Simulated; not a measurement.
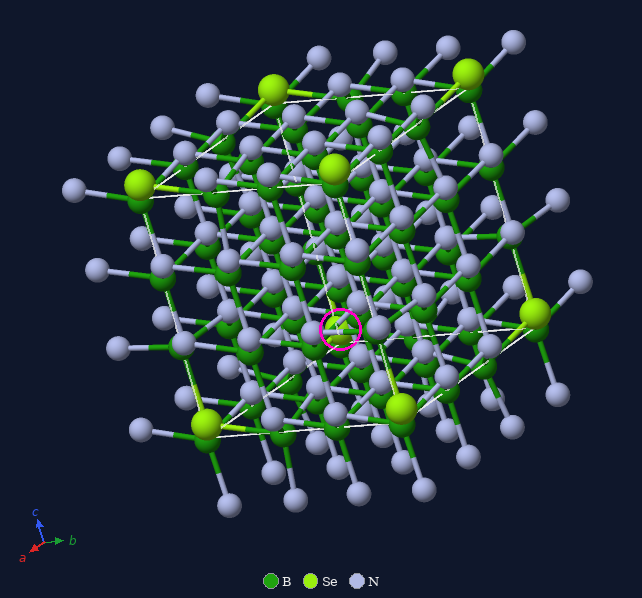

Crystal structure, ball-and-stick style, seen slightly off an axis. The box is the simulation cell; atoms on or close to its faces, edges and corners are drawn wherever they repeat. Outside the box, the atoms bonded to those within are drawn.

Cell parameters: a = 7.669 Å, b = 7.669 Å, c = 7.669 Å, α = 60.00°, β = 60.00°, γ = 60.00°.

The composition is B₂₇SeN₂₆.

> To which lattice type does it belong?

Face-centred cubic.

> What does the coordination shell of N look like?

Four B in a distorted tetrahedral arrangement at about 1.5 to 1.6 Å.

> Describe the connectivity.

The bonds build a three-dimensional framework.

> Coordination numbers?

Going by the bonds shown, the numbers of neighbours are B 4.

It goes back to a structure as deposited in the Crystallography Open Database, repeated into a supercell with a point defect put in. The atoms were relaxed in a fixed cell with DFT, PBE, plane-wave PAW, scalar-relativistic.

At this level of theory the cell isn't at rest (compressed, at 21 GPa), so its distances can differ from those at equilibrium, the more so the softer the solid.

Timing: the run behind this (54 atoms in its input) needed 1.7 min of wall time on one thread of Arm Neoverse V2. Launch command: `dft run input.yaml --threads 1 --pin off --max-ram 3072MiB --backend cpu --events-out ev --progress --plain --runs-dir out`. The host was shared with other jobs. The program was a development build.
